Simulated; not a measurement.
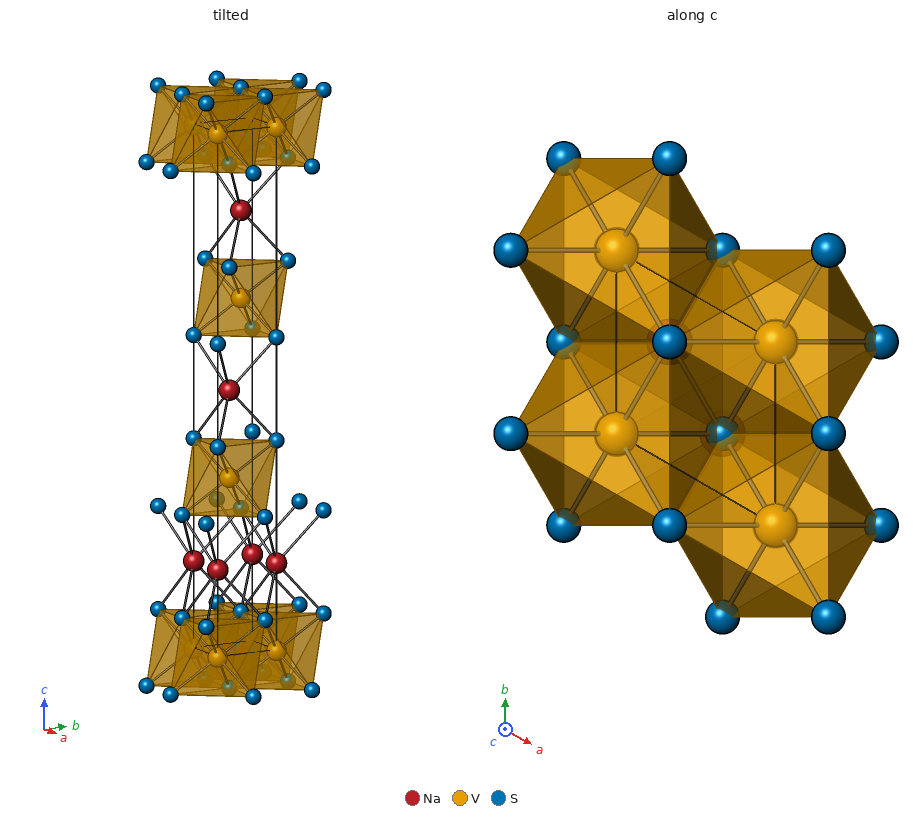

Polyhedral representation of a periodic structure, projected slightly off an axis and along the c axis. The parallelepiped is the conventional unit cell. A few atoms beyond the faces are included. Cell: a = 3.33 Å, b = 3.33 Å, c = 20.59 Å, α = 90.00°, β = 90.00°, γ = 120.00°.

The cell started as a structure as deposited in the Crystallography Open Database. Earlier steps of the study, as a rule a relaxation of our own, may have changed the cell and positions, so they can lie some per cent off the listed ones. An electronic-structure calculation with the program was run on it.

> Notes on the structure:

The structure is one of NaVS$_{2}$. It belongs to space group R3m (No. 160) and has a rhombohedral (trigonal R) lattice. With Z = 3, the cell contains 3 Na, 3 V, 6 S. The polyhedra are VS6 octahedra; they share edges. The neighbours of Na are six S in a distorted trigonal prismatic arrangement at about 2.8 Å. V bonds to six S in an octahedral arrangement at about 2.4 Å. Each S has three Na and three V (about 2.8 Å to Na, 2.4 Å to V). Some metal-metal contacts may not be counted. With all bonds counted the structure is a three-dimensional framework. Leaving out the bonds to Na, what remains is VS2 layers parallel to (001).

All computed values are from DFT PBEsol, scalar-relativistic, plane waves, PAW. Settings: a 420 eV plane-wave basis, k-points about 0.18 Å⁻¹ apart, Gaussian smearing of 0.1 eV, no spin polarisation.

> Classify it as metallic or gapped, with the value.

No gap: in this calculation bands cross the Fermi level.

> What net charge does each kind of atom have (Bader)?

Na +0.82 e; V +1.38 e; S -1.10 e.

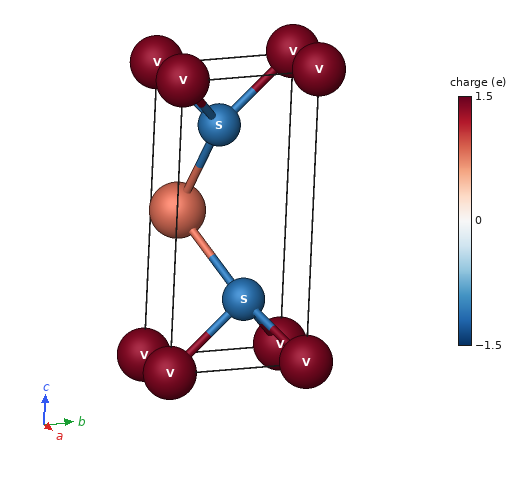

The atoms coloured by those charges. The run's cell of 4 atoms is drawn in a reduced setting, so axes and origin can differ from the first picture.

> Are forces and stress small enough to call this relaxed?

Yes. All forces vanish to within 0.01 eV/Å. The pressure is 0.0 GPa, close to zero.

Run time: the PBEsol single point behind this (4 atoms in its input) took 2.9 min (wall time) on one thread of Arm Neoverse V1, with a peak memory of 0.79 GiB. Launch command: `dft run input.yaml --threads 1 --pin off --max-ram 2560MiB --backend cpu --events-out ev --progress --plain --runs-dir out`. The host was shared with other jobs. The program was a development build.
